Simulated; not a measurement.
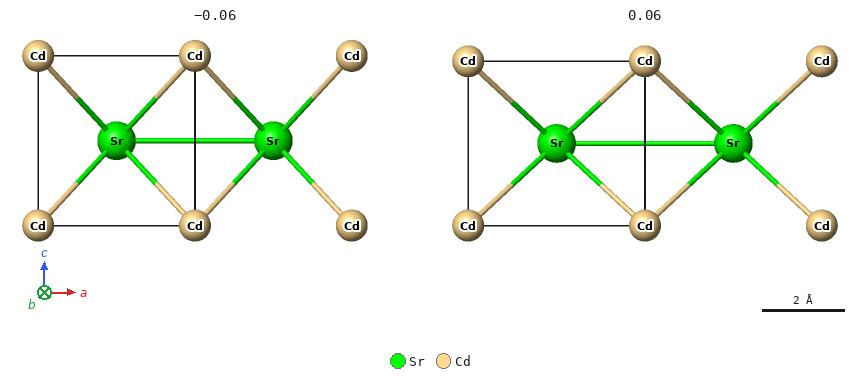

Solid SrCd (set up in Pm-3m), under uniaxial strain along a (b, c relaxed, atoms fixed by symmetry), with energies (extrapolated to zero smearing) counted from the relaxed crystal, which is the row at zero. The picture shows the first and the last member. The picture is a ball-and-stick view of the cell of the calculation, repeated 2 × 1 × 1 with one cell outlined, seen along the b axis.

Computed with an electronic-structure code: DFT PBE, scalar-relativistic, plane waves, PAW. (plane-wave cutoff 420 eV; k-point mesh 10 × 10 × 10; occupations gaussian; smearing width 0.1 eV; no spin polarisation; force threshold 0.008 eV/Å)

```
strain  energy (meV/atom)  a (Å)  b (Å)
 −0.06              13.96  3.828  4.142
 −0.04                  ?      ?      ?
 −0.02               1.54  3.991  4.095
   0.0               0.00  4.072  4.072
  0.02               1.49  4.154  4.052
  0.04               5.77  4.235  4.031
  0.06              12.22  4.316  4.011
```

> Estimate the missing row from the others, and compare with the calculation.

A parabola through three neighbouring rows (−0.06, −0.02, 0.0) gives, with Lagrange weights, (0.3333)(13.96) + (1.0000)(1.54) + (−0.3333)(0.00) = 6.19 meV/atom. The calculation gives 6.15 meV/atom (a = 3.909 Å, b = 4.116 Å). The estimate is 0.04 meV/atom too high. From the first member to the last: Sr–Sr 3.828 → 4.316 Å, Sr–Sr 4.142 → 4.011 Å, Cd–Sr 3.499 → 3.564 Å.

The whole series:

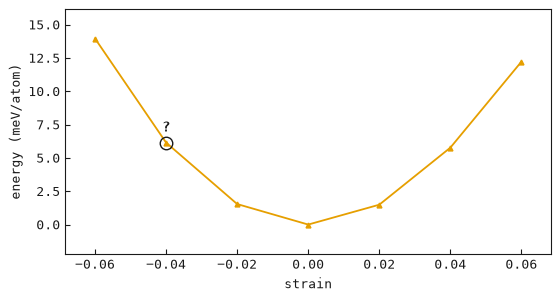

Wall time of the runs with 2 atoms in the input, where recorded: PBE single point, 2.7 s; PBE cell relaxation (6 runs), 19 to 32 s each. They ran on one thread (processor not recorded). This isn't a like-for-like benchmark. The program was a development build.
